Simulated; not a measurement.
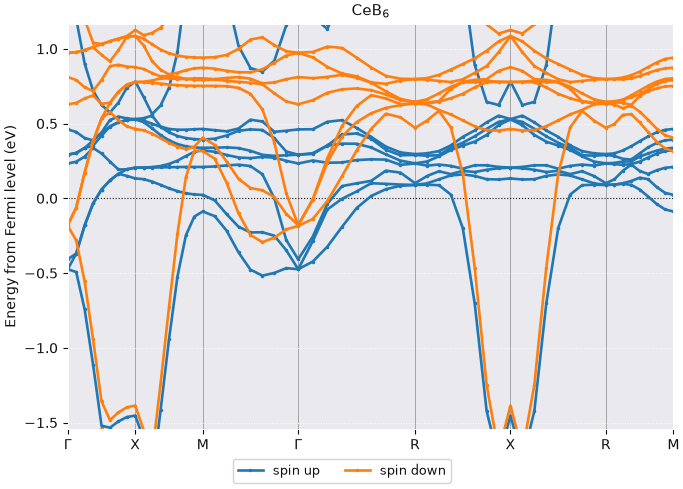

Band structure. Energies are counted from the Fermi level. The path runs straight from each named point to the next.

System: CeB6, space group Pm-3m (No. 221), 7 atoms in the cell, a database entry, rescaled.

Method: DFT with PBE, PAW plane waves, spin-polarised, 6×6×6 k mesh, 420 eV cutoff, Fermi-Dirac smearing of 0.015 eV.

### Does this material conduct, going by its bands?

A metal: bands cross the Fermi level along this path.

### Which levels at X lie nearest to the Fermi level?

At X the nearest levels lie 1.39 eV below and 0.13 eV above the Fermi level.

The run may have settled in a state above the lowest, so this need not be the ground state.

Run time: the run behind this (7 atoms in its input) took 2 min on one thread (processor not recorded). The program was a development build.
